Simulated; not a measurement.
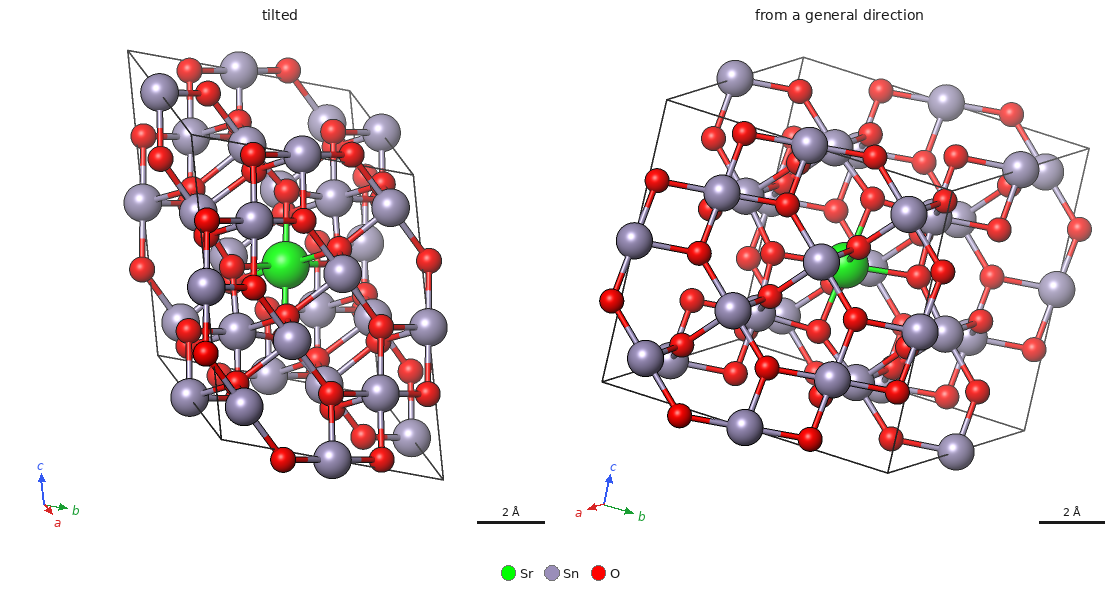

Ball-and-stick drawing of the structure, looking slightly off an axis and from a general direction. Atoms at the boundary of the supercell (the box) are drawn once for each face, edge or corner they touch. The host is SnO$_{2}$, in a cell of 48 sites, and the cell carries a charge of -2.

Q: Identify the point defect.

A: Strontium on a tin site (a substitutional impurity). It is bonded to six O in a distorted octahedral arrangement at about 2.3 Å.

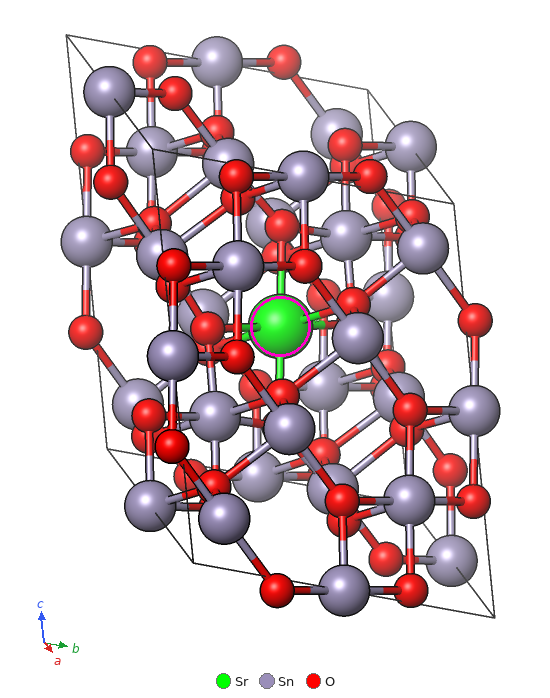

The same cell with a ring at the defect's site.

The atoms were relaxed in the host's cell with DFT PBE, scalar-relativistic, plane waves, PAW.

Run time: the PBE relaxation behind this (48 atoms in its input) took 98 s on 4 threads (processor not recorded). The program was a development build.
